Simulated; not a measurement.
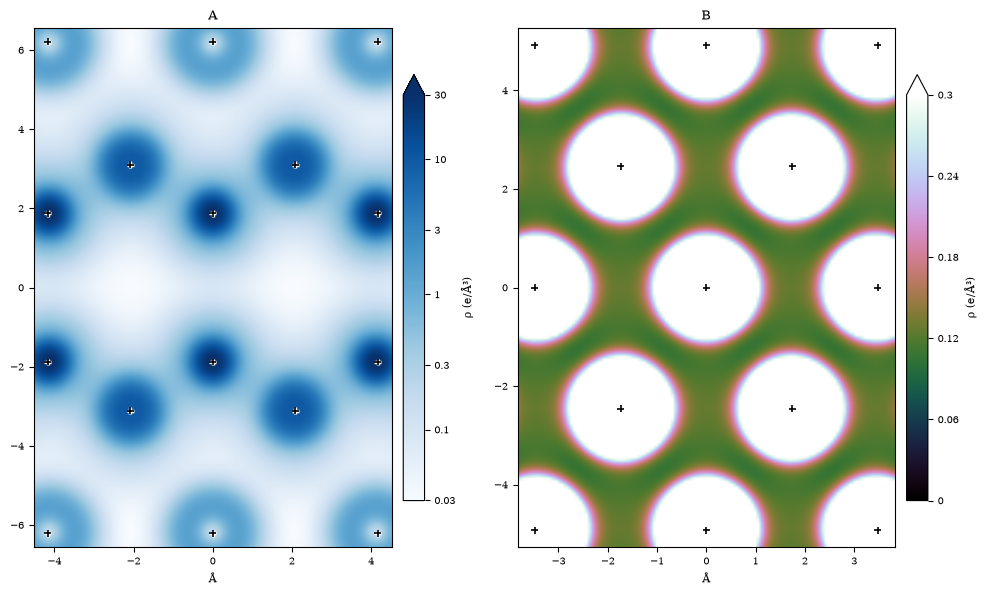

The valence charge density (pseudo) of 2 systems, each on a plane through atoms (crosses mark nuclei in the plane).

These are results of Kohn-Sham DFT of a periodic cell, PBEsol, built-in PAW, not measurements.

System 1: BaAs2Ru2, the (100) plane of the conventional cell. Space group I4/mmm; a cell that goes back to a database of computed crystals (as listed there, or changed since), not necessarily the ambient phase; computed pressure about −3 GPa in this cell.

```
CELL_PARAMETERS angstrom
4.17121 0.00000 0.00000
0.00000 4.17121 0.00000
0.00000 0.00000 12.42492
ATOMIC_POSITIONS crystal
Ba 0.00000 0.00000 0.00000
Ba 0.50000 0.50000 0.50000
Ru 0.50000 0.00000 0.25000
Ru 0.00000 0.50000 0.75000
Ru 0.00000 0.50000 0.25000
Ru 0.50000 0.00000 0.75000
As 0.00000 0.00000 0.34863
As 0.50000 0.50000 0.84863
As 0.00000 0.00000 0.65137
As 0.50000 0.50000 0.15137
```

System 2: Ca, the (110) plane of the conventional cell. Space group Im-3m; a cell that goes back to a database of computed crystals (as listed there, or changed since), not necessarily the ambient phase; computed pressure about 30 GPa in this cell.

```cif
data_structure
_symmetry_space_group_name_H-M 'P 1'
_symmetry_Int_Tables_number 1
_cell_length_a 3.4801
_cell_length_b 3.4807
_cell_length_c 3.4795
_cell_angle_alpha 90.000
_cell_angle_beta 90.000
_cell_angle_gamma 90.000
_cell_volume 42.15
loop_
_atom_site_label
_atom_site_type_symbol
_atom_site_fract_x
_atom_site_fract_y
_atom_site_fract_z
_atom_site_occupancy
Ca1 Ca 0.00000 0.00000 0.00000 1
Ca2 Ca 0.50000 0.50000 0.50000 1
```

**Which map belongs to which system?**

Panel A is system 1, BaAs2Ru2: the plane holds Ba, Ru and As. As–Ru (2.42 Å): the density is about 0.59 e/Å³ at the midpoint. Panel B is system 2, Ca: the plane holds Ca. Ca–Ca (3.01 Å): ρ at the midpoint is about 0.11 e/Å³.

Of two timed runs behind this, the shorter needed 6.4 s of wall time and the longer 26 s, on 2 threads of AMD EPYC 9R45 (Zen 5) or Intel Xeon Platinum 8488C (Sapphire Rapids). Of these: PBEsol cell relaxation, 6.4 s. Launch command: `dft run input.yaml --threads 2 --pin off --max-ram 5632MiB --backend cpu --events-out ev --progress --plain --runs-dir out`. The hosts were shared, and the program was a development build.
